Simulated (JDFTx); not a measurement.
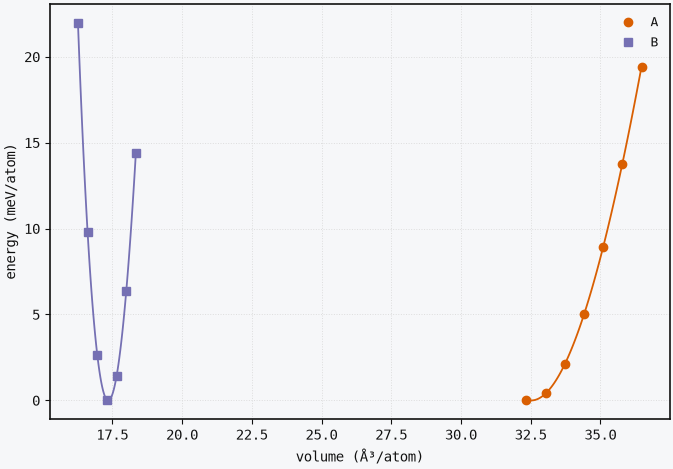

The figure compares two calculations of the energy against volume, each curve from its own zero. The first is for MgAu, space group Pm-3m (No. 221).

The cell holds 2 atoms.

Calculation (JDFTx 1.7.0 (patched build)): plane-wave DFT, no spin polarisation; energies at scaled volumes of the given cell, shape and fractions fixed, counted from the fit's minimum, third-order Birch-Murnaghan fit. Level: PBEsol.

k mesh 8×8×8; occupations Fermi–Dirac; smearing width 0.05 eV; potentials PseudoDojo SR PBEsol 0.4.1 standard; wave cutoff 1143 eV; density cutoff 9143 eV.

In the second, Mg is replaced by Rb on all its sites, which gives RbAu in the same structure. The second calculation uses wave cutoff 1034.033 eV and k mesh 7×7×7.

> Which of A and B is the second calculation, and what did the change do?

A. The equilibrium volume rises from 17.35 to 32.52 Å³/atom (+87 %) and the bulk modulus falls from 91.2 to 16.3 GPa (−82 %).

For both, limits of the calculation: spin-orbit coupling left out, heavy elements.

V0 and the bulk modulus come from third-order Birch–Murnaghan fits.
